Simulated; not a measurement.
Al2O3

Input

```
crystal:
  lattice:
    - [3.017482544, 0.0, 0.0]
    - [-1.508741272, 2.6132165386, 0.0]
    - [0.0, 0.0, 7.5746360022]
  atoms:
    - { symbol: Al, position: [0.0, 0.0, 0.722049] }
    - { symbol: Al, position: [0.0, 0.0, 0.277951] }
    - { symbol: O, position: [0.0, 0.0, 0.5] }
    - { symbol: O, position: [0.6666666667, 0.3333333333, 0.800546] }
    - { symbol: O, position: [0.3333333333, 0.6666666667, 0.199454] }
hamiltonian:
  xc: pbesol
  pseudopotentials: { kind: paw }
  dispersion: d3bjatm
kpoints:
  mp_grid: { grid: [10, 10, 4] }
scf:
  occupations: { method: fermi_dirac, width: 0.05 }
output:
  forces: true
  stress: true
  eigenvalues: true
  write_density: true
  write_potential: true
  elf: true
  volumetric_format: npy
relax:
  f_tol: 0.01
  max_steps: 40
  cell: { stress_tol: 0.05 }
```

Launched as:

```sh
dft run input.yaml --threads 2 --pin off --max-ram 5632MiB --backend cpu --events-out ev --progress --plain --runs-dir out
```

Below, planes, directions and counts refer to the conventional cell (a = 2.98 Å, b = 2.98 Å, c = 7.35 Å, α = 90.00°, β = 90.00°, γ = 120.00°).

The fields are those of the relaxed geometry.

Space group P-3m1; a cell that goes back to a database of computed crystals (as listed there, or changed since), not necessarily the ambient phase.

Theory: Kohn-Sham DFT of a periodic cell, PBEsol with D3(BJ)-ATM, built-in PAW.

**Predict the valence pseudo-density and electron localisation function between the atoms.**

Al–O (1.82 Å): ρ is about 0.69 e/Å³ halfway; the ELF peaks at about 0.85 in the valence shell of O, 0.7 Å from its nucleus, and is about 0.85 at the midpoint.

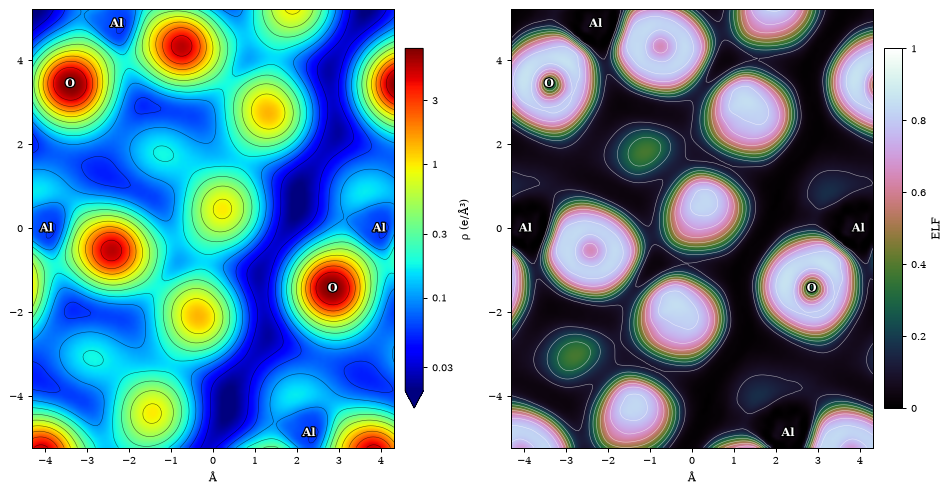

Computed valence pseudo-density and electron localisation function on the (111) plane of the conventional cell, in this order. Atoms just off the plane (Al, 0.7 Å away and O, 0.3 Å away) can leave unmarked features too.

Core electrons are frozen (PAW), and the valence fields are smoothed inside the atomic spheres.

Timing: the run behind this (5 atoms in its input) took 17 s of wall time on 2 threads of Arm Neoverse V2, with a peak memory of 0.36 GiB. The host was shared with other jobs. The program was a development build.
